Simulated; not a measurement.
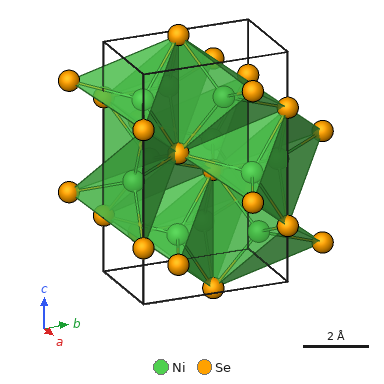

The image is a polyhedral drawing of a crystal, viewed slightly off an axis. The frame is the conventional unit cell; atoms at its boundary are shown with their periodic copies. Some atoms of the next cells are drawn as well. Cell: a = 5.98 Å, b = 5.98 Å, c = 7.20 Å, α = 90.00°, β = 90.00°, γ = 120.00°.

The model was built from a structure as deposited in the Crystallography Open Database. Earlier steps of the study may have refined or changed the cell and positions. It was run through an electronic-structure code as a DFT input.

### Notes on the structure:

The structure is one of Ni3Se2. It is rhombohedral (trigonal R), space group R32 (No. 155). Content of the cell: 9 Ni, 6 Se (Z = 3). The polyhedra are NiSe4 tetrahedra; they share corners and edges. Ni is coordinated by four Se in a distorted tetrahedral arrangement at about 2.4 Å. Each Se has six Ni at about 2.4 Å. Not all metal-metal contacts are counted. The bonds build a three-dimensional framework.

Results below were computed with DFT r2SCAN, scalar-relativistic, plane waves, PAW; the settings were a plane-wave cutoff of 500 eV, k-points about 0.17 Å⁻¹ apart, Gaussian smearing of 0.1 eV, no spin polarisation (a spin-restricted run, not always the ground state).

### How large a gap does the method give, if there is one?

A metal: bands cross the Fermi level.

### How charged are the atoms, by the Bader scheme?

Ni +0.28 e; Se -0.42 e.

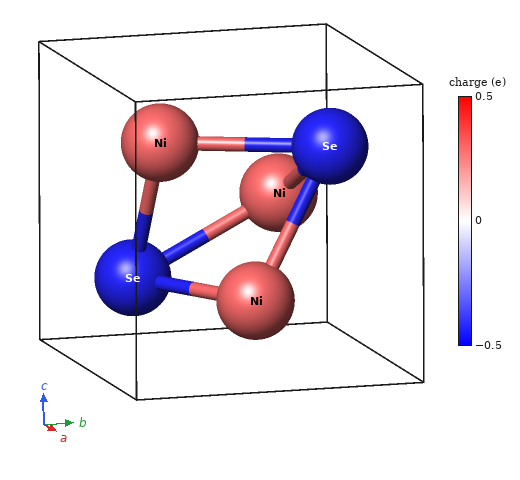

The atoms coloured by those charges. The run's cell of 5 atoms is drawn, so axes and origin can differ from the first picture.

### Does this geometry sit at a stationary point of the energy?

Yes. All forces vanish to within 0.01 eV/Å. The pressure is 0.0 GPa, close to zero.

The r2SCAN single point behind this (5 atoms in its input) took 6.9 min of wall time on one thread of Arm Neoverse V1. The command was `dft run input.yaml --threads 1 --pin off --max-ram 2560MiB --backend cpu --events-out ev --progress --plain --runs-dir out`. The host was shared, and the program was a development build.
